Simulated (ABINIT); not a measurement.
**Geometry relaxation of PtS$_{2}$ (part 4 of 4)**

The same run, continued: PtS$_{2}$ (3 atoms in the cell); Kohn-Sham DFT of a periodic cell, r2SCAN, JTH PAW PBE v2.0, no spin polarisation (ABINIT 10.8.3); cutoff 653.07 eV, 4×4×2 k-mesh, fermi-dirac of 0.05 eV. The structure derives from an entry of the Crystallography Open Database.

Geometry of the input (Å; fractional positions):
```
3.5432  0.0000  0.0000
-1.7716  3.0685  0.0000
0.0000  0.0000  5.0388
Pt 0.0000  0.0000  0.0000
S  0.6667  0.3333  0.7730
S  0.3333  0.6667  0.2270
```

What the program printed, continued:
```
--- !ResultsGS
iteration_state: {dtset: 1, itime: 8, icycle: 1, }
comment   : Summary of ground state results
lattice_vectors:
- [  6.7448154,   0.0000000,   0.0000000, ]
- [ -3.3724077,   5.8411815,   0.0000000, ]
- [  0.0000000,   0.0000000,   9.8006522, ]
lattice_lengths: [   6.74482,    6.74482,    9.80065, ]
lattice_angles: [ 90.000,  90.000, 120.000, ] # degrees, (23, 13, 12)
lattice_volume:   3.8612307E+02
convergence: {deltae: -6.440E-11, res2:  1.805E-08, residm:  1.059E-11, diffor: null, }
etotal    :   5.26456914E+00
entropy   :   0.00000000E+00
fermie    :   2.32011209E-01
cartesian_stress_tensor: # hartree/bohr^3
- [  5.40778974E-08,   0.00000000E+00,   0.00000000E+00, ]
- [  0.00000000E+00,   5.40776940E-08,   0.00000000E+00, ]
- [  0.00000000E+00,   0.00000000E+00,  -1.83878231E-06, ]
pressure_GPa:   1.6972E-02
xred      :
- [  1.1175E-28,   4.8679E-28,  -2.4537E-19, Pt]
- [  6.6667E-01,   3.3333E-01,   7.6371E-01,  S]
- [  3.3333E-01,   6.6667E-01,   2.3629E-01,  S]
cartesian_forces: # hartree/bohr
- [ -2.12915752E-28,  -9.83415734E-28,  -0.00000000E+00, ]
- [  4.25831504E-28,   4.91707867E-28,   1.64834398E-04, ]
- [ -2.12915752E-28,   4.91707867E-28,  -1.64834398E-04, ]
force_length_stats: {min:   1.00620059E-27, max:   1.64834398E-04, mean:   1.09889599E-04, }
...

 Integrated electronic density in atomic spheres:
 ------------------------------------------------
 Atom  Sphere_radius  Integrated_density
    1        2.51622          8.74948839
    2        1.90380          3.53109716
    3        1.90380          3.53109716

---OUTPUT-----------------------------------------------------------------------

 Cartesian coordinates (xcart) [bohr]
 -8.87937177669972E-28  2.84344131463883E-27 -2.40473803244832E-18
  3.37240772011693E+00  1.94706050506167E+00  7.48486243584990E+00
 -1.00430631956732E-15  3.89412101012333E+00  2.31578977883674E+00
 Reduced coordinates (xred)
  1.11748710904094E-28  4.86792151082259E-28 -2.45365102216843E-19
  6.66666666666667E-01  3.33333333333333E-01  7.63710646178583E-01
  3.33333333333333E-01  6.66666666666667E-01  2.36289353821416E-01
 Cartesian forces (fcart) [Ha/bohr]; max,rms= 1.64834E-04 7.77037E-05 (free atoms)
 -2.12915752117187E-28 -9.83415734378885E-28 -0.00000000000000E+00
  4.25831504234374E-28  4.91707867189443E-28  1.64834398287501E-04
 -2.12915752117187E-28  4.91707867189443E-28 -1.64834398287501E-04
 Gradient of E wrt nuclear positions in reduced coordinates (gred)
  1.43607745234901E-27  5.02627108322152E-27  0.00000000000000E+00
 -2.87215490469801E-27 -1.43607745234901E-27 -1.61548461063294E-03
  1.43607745234901E-27 -3.59019363087252E-27  1.61548461063294E-03
 Scale of Primitive Cell (acell) [bohr]
  6.74481544023385E+00  6.74481544032475E+00  9.80065221468664E+00
 Real space primitive translations (rprimd) [bohr]
  6.74481544023385E+00  0.00000000000000E+00  0.00000000000000E+00
 -3.37240772011693E+00  5.84118151518500E+00  0.00000000000000E+00
  0.00000000000000E+00  0.00000000000000E+00  9.80065221468664E+00
 Unitary Cell Volume (ucvol) [Bohr^3]=  3.86123070226586E+02
 Angles (23,13,12)= [degrees]
  9.00000000000000E+01  9.00000000000000E+01  1.19999999999554E+02
 Lengths [Bohr]
  6.74481544023385E+00  6.74481544032475E+00  9.80065221468664E+00
 Stress tensor in cartesian coordinates (strten) [Ha/bohr^3]
  5.40778974109438E-08  0.00000000000000E+00  0.00000000000000E+00
  0.00000000000000E+00  5.40776939686460E-08  0.00000000000000E+00
  0.00000000000000E+00  0.00000000000000E+00 -1.83878231324076E-06
 Total energy (etotal) [Ha]=  5.26456913512403E+00

 Difference of energy with previous step (new-old):
           Absolute (Ha)=-1.08472E-06
           Relative     =-2.06041E-07

 At Broyd/MD step   8, gradients are converged :
  max grad (force/stress) = 1.8388E-04 < tolmxf= 2.0000E-04 ha/bohr (free atoms)

================================================================================

 ----iterations are completed or convergence reached----

 Mean square residual over all n,k,spin=   19.760E-13; max=  10.591E-12
   0.0000  0.0000  0.0000    1  2.88390E-12 kpt; spin; max resid(k); each band:
  7.83E-13 3.68E-13 2.87E-12 2.81E-12 2.88E-12 8.44E-13 6.74E-13 1.87E-12
  1.30E-14 1.11E-14 2.32E-13 2.59E-12 2.82E-12 3.74E-13 9.05E-13
   0.2500  0.0000  0.0000    1  1.05911E-11 kpt; spin; max resid(k); each band:
  9.88E-13 7.78E-13 3.23E-12 2.90E-12 3.59E-12 3.26E-12 1.78E-12 2.86E-12
  2.30E-12 2.62E-12 1.95E-12 2.63E-12 2.40E-12 1.38E-12 1.06E-11
   0.5000  0.0000  0.0000    1  3.13859E-12 kpt; spin; max resid(k); each band:
  1.11E-12 4.44E-13 3.14E-12 3.06E-12 2.77E-12 1.39E-13 1.28E-13 1.64E-14
  1.04E-13 6.91E-13 2.50E-12 2.86E-12 2.89E-12 2.28E-12 9.53E-14
   0.2500  0.2500  0.0000    1  4.31887E-12 kpt; spin; max resid(k); each band:
  7.00E-13 1.11E-12 4.10E-12 3.67E-12 3.82E-12 4.32E-12 3.39E-12 5.47E-13
  2.12E-12 3.17E-12 2.74E-12 2.65E-12 2.73E-12 8.92E-13 2.04E-12
   0.0000  0.0000  0.5000    1  3.32780E-12 kpt; spin; max resid(k); each band:
  7.30E-13 4.34E-13 3.18E-12 3.33E-12 2.85E-12 4.95E-13 5.27E-13 1.77E-13
  1.20E-14 1.14E-14 2.58E-12 2.87E-12 3.04E-12 5.09E-13 1.71E-12
   0.2500  0.0000  0.5000    1  3.66468E-12 kpt; spin; max resid(k); each band:
  9.06E-13 9.55E-13 3.66E-12 3.16E-12 2.93E-12 2.74E-12 1.98E-12 2.22E-12
  3.96E-13 2.60E-12 2.56E-12 2.71E-12 2.78E-12 1.32E-12 2.21E-12
   0.5000  0.0000  0.5000    1  3.00110E-12 kpt; spin; max resid(k); each band:
  1.09E-12 3.91E-13 2.74E-12 2.85E-12 1.01E-13 3.00E-12 1.69E-13 9.40E-13
  1.53E-14 1.83E-12 1.46E-13 2.69E-12 2.63E-12 9.51E-13 3.93E-13
   0.2500  0.2500  0.5000    1  4.36151E-12 kpt; spin; max resid(k); each band:
  6.63E-13 1.08E-12 3.54E-12 3.80E-12 3.68E-12 4.36E-12 2.58E-12 6.32E-13
  3.07E-12 2.42E-12 2.73E-12 2.52E-12 2.66E-12 1.48E-12 2.85E-12
 reduced coordinates (array xred) for    3 atoms
       0.000000000000      0.000000000000     -0.000000000000
       0.666666666667      0.333333333333      0.763710646179
       0.333333333333      0.666666666667      0.236289353821
 rms dE/dt=  7.6155E-04; max dE/dt=  1.6155E-03; dE/dt below (all hartree)
    1       0.000000000000      0.000000000000      0.000000000000
    2      -0.000000000000     -0.000000000000     -0.001615484611
    3       0.000000000000     -0.000000000000      0.001615484611

 cartesian coordinates (angstrom) at end:
    1     -0.00000000000000     0.00000000000000    -0.00000000000000
    2      1.78460131014853     1.03034004682892     3.96081862510862
    3     -0.00000000000000     2.06068009365785     1.22546317537113

 cartesian forces (hartree/bohr) at end:
    1     -0.00000000000000    -0.00000000000000    -0.00000000000000
    2      0.00000000000000     0.00000000000000     0.00016483439829
    3     -0.00000000000000     0.00000000000000    -0.00016483439829
 frms,max,avg= 7.7703681E-05 1.6483440E-04   0.000E+00  0.000E+00  0.000E+00 h/b

 cartesian forces (eV/Angstrom) at end:
    1     -0.00000000000000    -0.00000000000000    -0.00000000000000
    2      0.00000000000000     0.00000000000000     0.00847612555691
    3     -0.00000000000000     0.00000000000000    -0.00847612555691
 frms,max,avg= 3.9956839E-03 8.4761256E-03   0.000E+00  0.000E+00  0.000E+00 e/A
 length scales=  6.744815440234  6.744815440325  9.800652214687 bohr
              =  3.569202620297  3.569202620345  5.186281800480 angstroms
 Fermi (or HOMO) energy (eV) =   6.31335   Average Vxc (eV)= -10.87654
 Eigenvalues (   eV  ) for nkpt=   8  k points:
 kpt#   1, nband= 15, wtk=  0.03125, kpt=  0.0000  0.0000  0.0000 (reduced coord)
  -9.77740   -6.95714   -0.99881   -0.73760   -0.73760    2.03780    2.03780    3.85309
   4.83713    4.83713    5.85124    8.17013    8.17013   11.17446   11.76439
 kpt#   2, nband= 15, wtk=  0.18750, kpt=  0.2500  0.0000  0.0000 (reduced coord)
  -9.03594   -7.26004   -0.46483   -0.31518   -0.03323    0.77903    1.72209    2.84032
   4.30826    4.47357    5.01902    7.55683    8.12840   11.93787   13.76120
 kpt#   3, nband= 15, wtk=  0.09375, kpt=  0.5000  0.0000  0.0000 (reduced coord)
  -7.90489   -7.68136   -1.44689   -0.06023    0.71064    1.62159    2.69818    2.74588
   2.77826    2.81927    3.42635    7.59525    8.56102   11.58387   12.85608
 kpt#   4, nband= 15, wtk=  0.18750, kpt=  0.2500  0.2500  0.0000 (reduced coord)
  -8.02730   -7.55622   -0.71082   -0.07166    0.14175    1.03004    1.27416    2.78485
   3.08885    3.59606    5.14348    6.86702    7.59761   11.67006   14.45065
 kpt#   5, nband= 15, wtk=  0.03125, kpt=  0.0000  0.0000  0.5000 (reduced coord)
  -9.45016   -7.65528   -0.71474   -0.71474    0.25078    2.01927    2.01927    3.35665
   4.62756    4.62756    4.75429    8.63904    8.63904   11.91458   13.35873
 kpt#   6, nband= 15, wtk=  0.18750, kpt=  0.2500  0.0000  0.5000 (reduced coord)
  -8.73417   -7.69504   -0.82319   -0.33073    0.29991    1.12982    1.70525    2.95926
   4.44295    4.64667    5.07382    7.02750    7.82344   11.75563   13.40003
 kpt#   7, nband= 15, wtk=  0.09375, kpt=  0.5000  0.0000  0.5000 (reduced coord)
  -8.01768   -7.49221   -1.65924   -0.16561    0.62160    1.00103    2.69103    2.70357
   3.10644    3.11479    4.43046    7.80951    8.21646   11.28417   11.87738
 kpt#   8, nband= 15, wtk=  0.18750, kpt=  0.2500  0.2500  0.5000 (reduced coord)
  -7.84253   -7.71936   -0.82945   -0.48773    0.44403    1.06334    1.45279    2.77977
   3.12999    3.70101    4.34967    7.74951    7.94456   12.69722   13.51000
 Total charge density [el/Bohr^3]
)     Maximum=    4.3966E-01  at reduced coord.    0.0000    0.0000    0.0000
)Next maximum=    4.3427E-01  at reduced coord.    0.9792    0.9792    0.0000
)     Minimum=   -2.1697E-01  at reduced coord.    0.3333    0.6667    0.2344
)Next minimum=   -2.1697E-01  at reduced coord.    0.6667    0.3333    0.7656
   Integrated=    2.2000E+01

--- !EnergyTerms
iteration_state     : {dtset: 1, itime: 8, icycle: 1, }
comment             : Components of total free energy in Hartree
kinetic             :  1.69914915226495E+01
hartree             :  9.61129738317442E+00
xc                  : -9.88426489985788E+00
Ewald energy        : -4.25475398636117E+01
psp_core            :  2.18575781835406E+00
local_psp           : -3.02347862629886E+01
PAW spherical_terms :  5.91425844839148E+01
internal            :  5.26454018163457E+00
'-kT*entropy'       : -2.49633898917092E-07
total_energy        :  5.26453993200067E+00
total_energy_eV     :  1.43255429497061E+02
...

--- !EnergyTermsDC
iteration_state     : {dtset: 1, itime: 8, icycle: 1, }
comment             : '"Double-counting" decomposition of free energy'
band_energy         :  9.22023585511973E-02
Ewald energy        : -4.25475398636117E+01
psp_core            :  2.18575781835406E+00
xc_dc               : -8.22629420024013E+00
PAW spherical_terms :  5.37604432717045E+01
internal            :  5.26456938475793E+00
'-kT*entropy'       : -2.49633898917092E-07
total_energy_dc     :  5.26456913512403E+00
total_energy_dc_eV  :  1.43256224154530E+02
...

--- !EnergyTermsWithPAWCore
iteration_state     : {dtset: 1, itime: 8, icycle: 1, }
comment             : 'Components of total free energy, including PAW core contributions'
Total energy        : -1.92129829291788E+04
Total energy DC     : -1.92129828999757E+04
Total energy (eV)   : -5.22811899423325E+05
Total energy DC (eV): -5.22811898628667E+05
...

 rms coord change=  4.3790E-03   atom, delta coord (reduced):
     1        0.000000000000      0.000000000000     -0.000000000000
     2        0.000000000000      0.000000000000     -0.009289353821
     3        0.000000000000      0.000000000000      0.009289353821

 Cartesian components of stress tensor (hartree/bohr^3)
  sigma(1 1)=  5.40778974E-08  sigma(3 2)=  0.00000000E+00
  sigma(2 2)=  5.40776940E-08  sigma(3 1)=  0.00000000E+00
  sigma(3 3)= -1.83878231E-06  sigma(2 1)=  0.00000000E+00

-Cartesian components of stress tensor (GPa)         [Pressure=  1.6972E-02 GPa]
- sigma(1 1)=  1.59102667E-03  sigma(3 2)=  0.00000000E+00
- sigma(2 2)=  1.59102069E-03  sigma(3 1)=  0.00000000E+00
- sigma(3 3)= -5.40988434E-02  sigma(2 1)=  0.00000000E+00

== END DATASET(S) ==============================================================
================================================================================

 -outvars: echo values of variables after computation  --------
            acell      6.7448154402E+00  6.7448154403E+00  9.8006522147E+00 Bohr
           etotal      5.2645691351E+00
            fcart     -2.1291575212E-28 -9.8341573438E-28 -0.0000000000E+00
                       4.2583150423E-28  4.9170786719E-28  1.6483439829E-04
                      -2.1291575212E-28  4.9170786719E-28 -1.6483439829E-04
            rprim      1.0000000000E+00  0.0000000000E+00  0.0000000000E+00
                      -4.9999999999E-01  8.6602540379E-01  0.0000000000E+00
                       0.0000000000E+00  0.0000000000E+00  1.0000000000E+00
           strten      5.4077897411E-08  5.4077693969E-08 -1.8387823132E-06
                       0.0000000000E+00  0.0000000000E+00  0.0000000000E+00
           xangst     -4.6987611882E-28  1.5046843432E-27 -1.2725325641E-18
                       1.7846013101E+00  1.0303400468E+00  3.9608186251E+00
                      -5.3145601672E-16  2.0606800937E+00  1.2254631754E+00
             xred      1.1174871090E-28  4.8679215108E-28 -2.4536510222E-19
                       6.6666666667E-01  3.3333333333E-01  7.6371064618E-01
                       3.3333333333E-01  6.6666666667E-01  2.3628935382E-01
 Calculation completed.
```

Trajectory as extended XYZ (Å, eV, eV/Å), 8 frames, from step=0 to step=7:
```
3
Lattice="3.5432 0.0000 0.0000 -1.7716 3.0685 0.0000 0.0000 0.0000 5.0388" Properties=species:S:1:pos:R:3:forces:R:3 step=0 energy=143.38972
Pt    0.0000    0.0000    0.0000    0.0000   0.0000   0.0000
S     1.7716    1.0228    3.8950    0.0000   0.0000  -1.3810
S     0.0000    2.0457    1.1438    0.0000   0.0000   1.3810
3
Lattice="3.5800 0.0000 0.0000 -1.7900 3.1004 0.0000 0.0000 0.0000 5.0864" Properties=species:S:1:pos:R:3:forces:R:3 step=1 energy=143.29128
Pt    0.0000    0.0000    0.0000    0.0000   0.0000   0.0000
S     1.7900    1.0335    3.9174    0.0000   0.0000  -0.6964
S     0.0000    2.0669    1.1690    0.0000   0.0000   0.6964
3
Lattice="3.6005 0.0000 0.0000 -1.8002 3.1181 0.0000 0.0000 0.0000 5.1273" Properties=species:S:1:pos:R:3:forces:R:3 step=2 energy=143.26677
Pt    0.0000    0.0000    0.0000    0.0000   0.0000   0.0000
S     1.8002    1.0394    3.9362    0.0000   0.0000  -0.2450
S     0.0000    2.0787    1.1911    0.0000   0.0000   0.2450
3
Lattice="3.5996 0.0000 0.0000 -1.7998 3.1174 0.0000 0.0000 0.0000 5.1416" Properties=species:S:1:pos:R:3:forces:R:3 step=3 energy=143.26368
Pt    0.0000    0.0000    0.0000    0.0000   0.0000   0.0000
S     1.7998    1.0391    3.9423    0.0000   0.0000  -0.1416
S     0.0000    2.0783    1.1993    0.0000   0.0000   0.1416
3
Lattice="3.5892 0.0000 0.0000 -1.7946 3.1084 0.0000 0.0000 0.0000 5.1702" Properties=species:S:1:pos:R:3:forces:R:3 step=4 energy=143.25892
Pt    0.0000    0.0000    0.0000    0.0000   0.0000   0.0000
S     1.7946    1.0361    3.9542    0.0000   0.0000   0.0120
S     0.0000    2.0722    1.2160    0.0000   0.0000  -0.0120
3
Lattice="3.5767 0.0000 0.0000 -1.7884 3.0975 0.0000 0.0000 0.0000 5.1855" Properties=species:S:1:pos:R:3:forces:R:3 step=5 energy=143.25679
Pt    0.0000    0.0000    0.0000    0.0000   0.0000   0.0000
S     1.7884    1.0325    3.9604    0.0000   0.0000   0.0538
S     0.0000    2.0650    1.2251    0.0000   0.0000  -0.0538
3
Lattice="3.5699 0.0000 0.0000 -1.7850 3.0916 0.0000 0.0000 0.0000 5.1874" Properties=species:S:1:pos:R:3:forces:R:3 step=6 energy=143.25625
Pt    0.0000    0.0000    0.0000    0.0000   0.0000   0.0000
S     1.7850    1.0305    3.9611    0.0000   0.0000   0.0249
S     0.0000    2.0611    1.2263    0.0000   0.0000  -0.0249
3
Lattice="3.5692 0.0000 0.0000 -1.7846 3.0910 0.0000 0.0000 0.0000 5.1863" Properties=species:S:1:pos:R:3:forces:R:3 step=7 energy=143.25622
Pt    0.0000    0.0000    0.0000    0.0000   0.0000   0.0000
S     1.7846    1.0303    3.9608    0.0000   0.0000   0.0085
S     0.0000    2.0607    1.2255    0.0000   0.0000  -0.0085
```

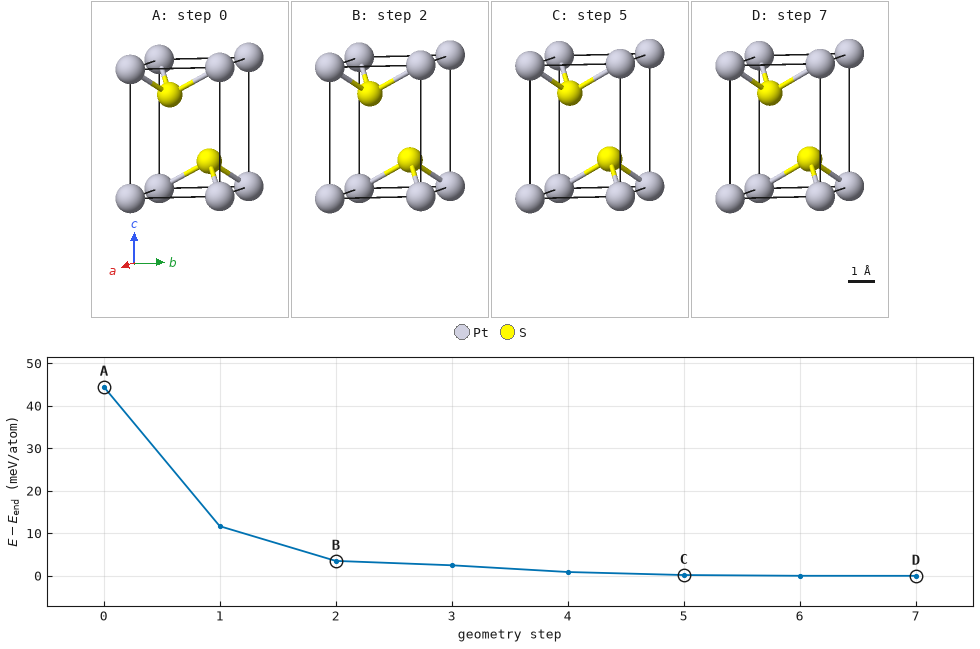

Frames of the relaxation (ball-and-stick view of the cell of the calculation, seen slightly off an axis) above the curves, on which the letters mark them (steps are counted from 0).

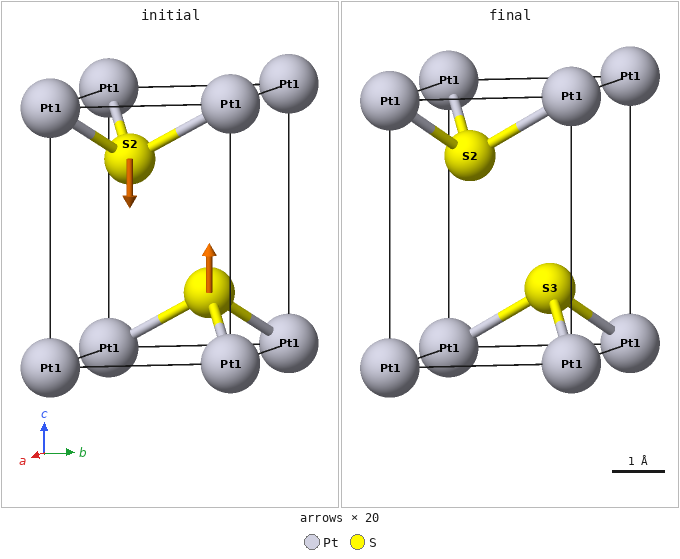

Before (left) and after (right) the relaxation, at one scale (ball-and-stick view of the cell of the calculation, seen slightly off an axis). The orange arrows give the displacements (without the part carried along by the change of the cell), magnified 20 times. The energy falls by 44.5 meV per atom in 7 geometry steps. Largest force component: 1.4 eV/Å at the start, 0.0085 eV/Å at the end. The largest moves relative to the cell, 0.048 Å, are those of S2 and S3. Pt stays in place. The drawn cell changes as follows: a = b 3.543 → 3.569 Å (+0.7 %), c 5.039 → 5.186 Å (+2.9 %); the volume changes by +4.4 %. Distances before and after: Pt1–S2 2.344 → 2.398 Å. Among the angles that change: S2–Pt1–S2 98.2° → 96.2°, Pt1–S3–Pt1 98.2° → 96.2°. The space group stays P-3m1 (No. 164). (Atoms are counted from 1 in the order of the input.)

Summary:

- outcome: converged
- space group (tolerance 0.01 Å): P-3m1 (164)
- electrons treated: 22
- free energy: 143.2562 eV
- Fermi energy: 6.313 eV
- gap on the k-point mesh: 1.02 eV
- pressure: 0.02 GPa
- final volume: 57.22 Å³
- largest force (length of the vector) at the end: 0.008 eV/Å
- final cell: a = 3.569 Å, b = 3.569 Å, c = 5.186 Å, α = 90.00°, β = 90.00°, γ = 120.00°
- hardware: 1 thread of Intel Xeon @ 2.90GHz (Ice Lake), 192 GiB of memory available, shared host
- wall time: 6.4 min
- peak memory: 0.18 GiB

Remarks:

Spin–orbit coupling is left out, which matters for Pt.
